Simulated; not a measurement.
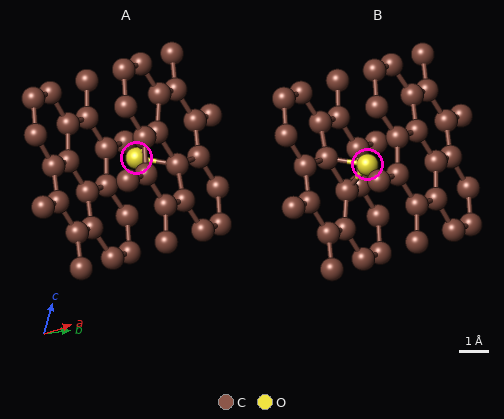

The two relaxed end points of a path for a defect cell of composition C32O (33 atoms in the cell). A ball-and-stick model of the atoms within 4.6 Å of the middle of the path, seen from a free direction. The moving atom is ringed, with any periodic copies. Bonds to atoms that aren't drawn are left out.

Method: DFT PBE+D3(BJ), scalar-relativistic, plane waves, PAW.

Set-up: plane-wave cutoff 420 eV; k-point mesh 4 × 4 × 4; Gaussian smearing 0.1 eV; 5 movable images; climbing image.

**What barrier does the band find between them, and by what path?**

The barrier is about 1.10 eV in both directions, with image 3 at the top; the ends have the same energy. The O atom travels furthest, 0.86 Å from end to end, along −a, on a straight line. At the highest image its nearest neighbour (C) is 1.94 Å away, against 1.46 Å at the start, and the surrounding atoms stand up to 0.03 Å off the mean of their end positions. Breaking: 2 C–O (1.46 → 2.50 Å). Forming: 2 C–O (2.50 → 1.46 Å). The band converged in 4 iterations. The largest component of the band force went from 0.81 to 0.045 eV/Å. The climbing image converged on the top of the path. Its curvatures weren't checked.

Energies of the converged images:

| image | path (Å) | E (eV) |
| --- | --- | --- |
| 0 | 0.00 | 0.000 |
| 1 | 0.20 | 0.147 |
| 2 | 0.40 | 0.764 |
| 3 | 0.60 | 1.100 |
| 4 | 0.80 | 0.764 |
| 5 | 1.00 | 0.147 |
| 6 | 1.20 | 0.000 |

The geometry at the top of the path:

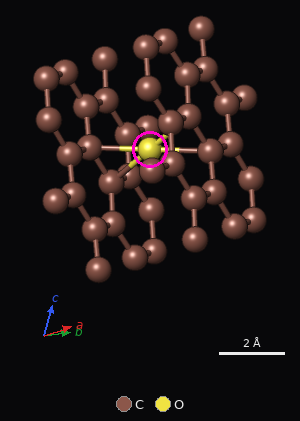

Limits of the set-up: the periodic images lie only 7.1 Å apart, so the values are limited by the cell's size.

Cost: 23 min on 4 threads of Intel(R) Xeon(R) Processor @ 2.50GHz (Skylake/Cascade Lake), with other jobs on the host, peak memory 4.3 GiB.
